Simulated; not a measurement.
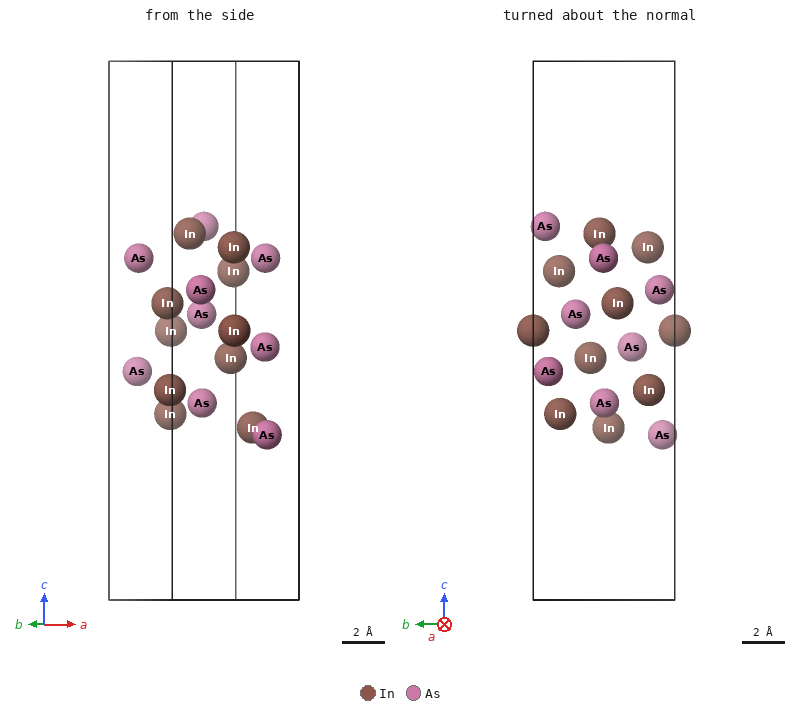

A spheres-only picture of a periodic slab, seen from the side and turned about the normal. The surface normal points up in side views; the box is the simulation cell.

The cell holds 9 In, 8 As. The slab was cut from bulk InAs (F-43m).

Q: Read the thickness off the scale bar.

A: About 10 Å from the lowest to the highest atom, with about 16 Å of vacuum to the next image.

Q: What is the orientation of the surface?

A: (2 1 0).

The structure comes from a structure based on an entry of the Crystallography Open Database, from which, or from its relaxed cell, a slab was cut. The atoms were relaxed in a fixed cell with DFT PBEsol, scalar-relativistic, plane waves, PAW.

The PBEsol relaxation behind this (17 atoms in its input) took 40 min on 2 threads of Arm Neoverse V2, with a peak memory of 3 GiB. The host was shared, so the time is rough. The program was a development build.
